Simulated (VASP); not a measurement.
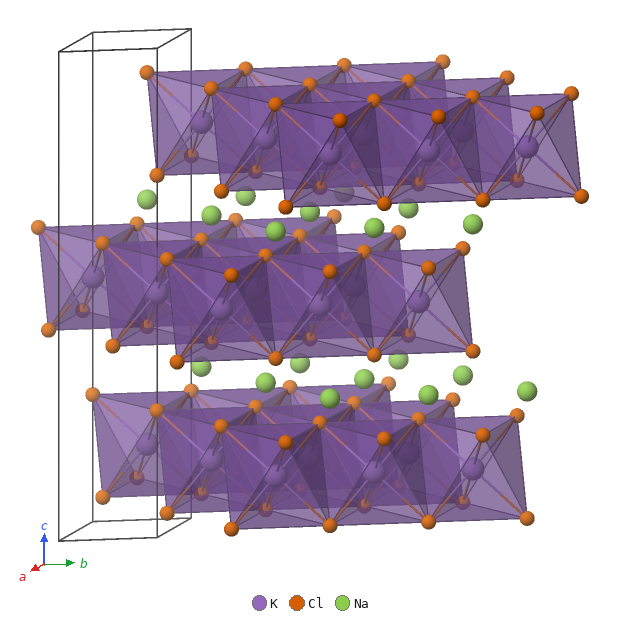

Polyhedra are drawn about K (bonds: Cl–K below 3.5 Å); other atoms are plain spheres.

KNaCl₂ (space group R-3m, No. 166). Coordinates: a cell listed in the Materials Project, as set up for an electronic-structure calculation.

Q: What figure surrounds each K atom, and what does it share with the other drawn polyhedra?

A: K: KCl6 octahedron, sharing edges with six neighbours.

Q: What is the connectivity of the polyhedra: isolated, groups, chains, layers or framework?

A: They form layers of edge-sharing octahedra parallel to (001). Their corner atoms also have Na as close neighbours (those links are not drawn).

Time and hardware: the PBE single point behind this (4 atoms in its input) took 8.8 min (wall time) on one MPI rank of Intel Xeon Platinum 8259CL (Skylake/Cascade Lake). The host was shared with other jobs, which can slow a run.
